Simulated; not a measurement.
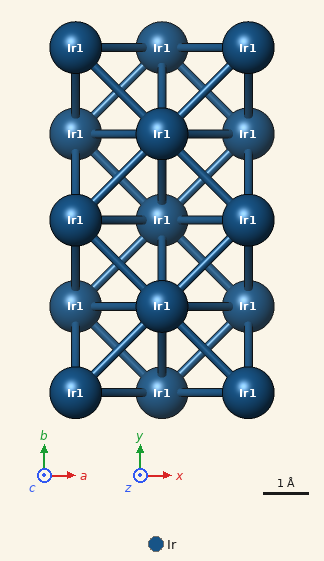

Energy scan for crystalline Ir (Fm-3m), in which the cell is strained equally along x and y and separately along z, with the atoms kept at their fractional coordinates. x, y and z are the Cartesian axes of the input. The picture shows the reference cell. A ball-and-stick model of the conventional cell (4 times the calculation's cell), repeated 1 × 2 × 2 with one cell outlined, seen along the c axis. Lengths and directions refer to the drawn axes.

Theory: DFT PBEsol, scalar-relativistic, plane waves, PAW. Set-up: plane-wave cutoff 420 eV; k-point mesh 22 × 22 × 22; occupations gaussian; smearing width 0.15 eV; no spin polarisation. Energies (free energies at the smearing named) are counted from the cell as listed in its source, which wasn't relaxed.

```
Ir
1.0
     0.00000    1.91970    1.91970
     1.91970    0.00000    1.91970
     1.91970    1.91970    0.00000
Ir
1
Direct
  0.00000 0.00000 0.00000
```

Question: Give the energy at each point on a grid with rows −0.050, −0.025, 0.000, 0.025, 0.050 and columns −0.050, −0.025, 0.000, 0.025, 0.050 (strain along x and y; strain along z).

Answer: Rows: strain along x and y; columns: strain along z; values in meV/atom.

```csv
,−0.050,−0.025,0.000,0.025,0.050
−0.050,424,290,206,167,164
−0.025,177,86,41,35,62
0.000,65,12,0,22,73
0.025,61,41,56,101,172
0.050,141,148,187,252,339
```

In pairs of (strain along x and y; strain along z): the lowest computed point lies at (0.000, 0.000) (0 meV/atom), the highest at (−0.050, −0.050) (424 meV/atom). The valley is tilted: raising the in-plane strain is made harder by raising the strain along z. Over the ranges scanned the energy rises more along the first axis, the in-plane strain. The pressure runs from −40.0 GPa at (0.050, 0.050) to 81.9 GPa at (−0.050, −0.050).

As a map, interpolated between the computed points (dots):

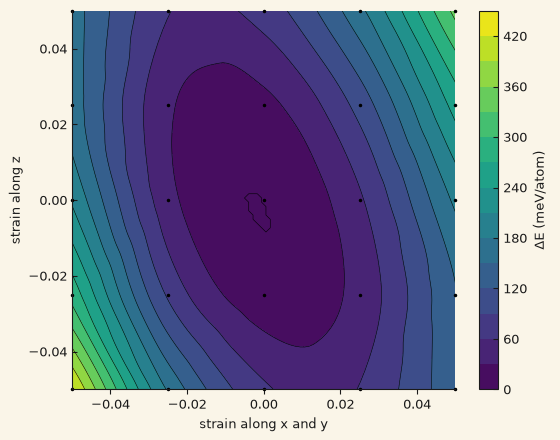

Time and hardware: 25 of the runs behind this (PBEsol single point) took 3.2 to 13 s of wall time each (median 9.1 s), on one thread of Arm Neoverse V2 or Intel Xeon Platinum 8259CL (Skylake/Cascade Lake). Launch command: `dft run input.yaml --threads 1 --pin off --max-ram 2560MiB --backend cpu --events-out ev --progress --plain --runs-dir out`. The hosts were shared, so the times are rough. The program was a development build.
